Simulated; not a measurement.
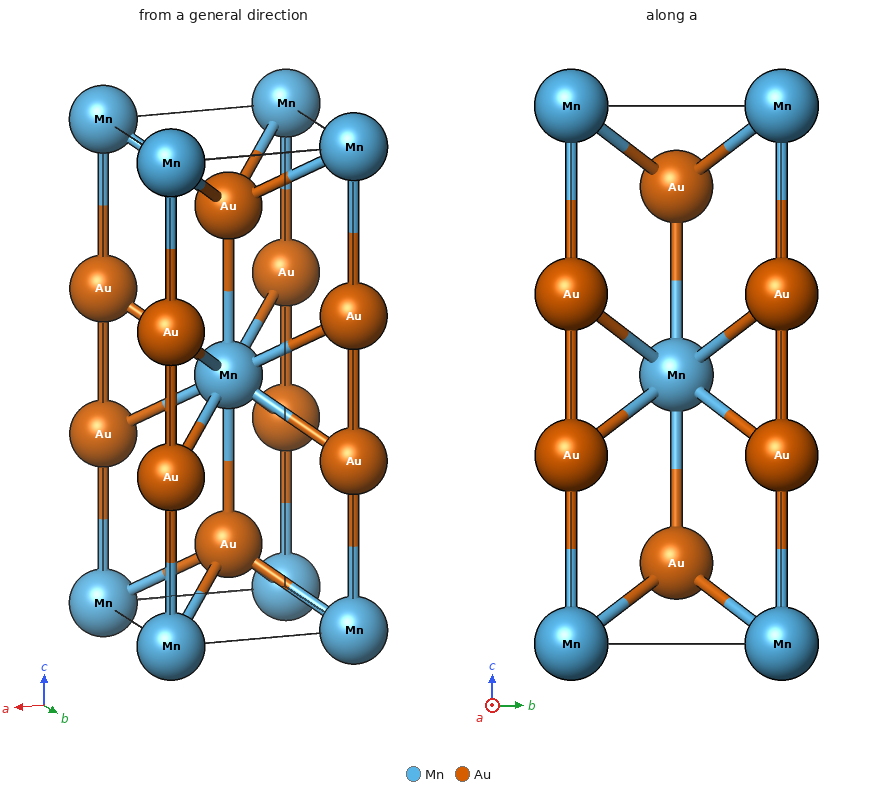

We look at a ball-and-stick model of the crystal from a general direction and along the a axis. One conventional unit cell is framed, with atoms on its boundary repeated.

Cell dimensions are a = 3.27 Å, b = 3.27 Å, c = 8.36 Å, α = 90.00°, β = 90.00°, γ = 90.00°.

Pairs joined by sticks: Au–Au up to 2.81 Å, Au–Mn up to 2.95 Å (cut-off distances).

### Formula?

MnAu$_{2}$. The cell holds 2 Mn, 4 Au, counting shared atoms by their share.

### Identify the Bravais lattice.

Body-centred tetragonal.

### What is the Hermann-Mauguin symbol of the space group?

I4/mmm (No. 139), with Mn on 2a and Au on 4e.

Starting structure: a structure as deposited in the Crystallography Open Database. The cell was then strained or its atoms displaced on purpose. An electronic-structure calculation with the program was run on it.

At this level of theory the cell isn't at rest (compressed, at 14 GPa and force components up to 2.6 eV/Å), so its distances can differ from those at equilibrium, the more so the softer the solid.

Timing: the run behind this (3 atoms in its input) needed 4.1 s on 2 threads of Intel Xeon Platinum 8559C (Emerald Rapids), with a peak memory of 0.58 GiB. The host was shared, and the program was a development build.
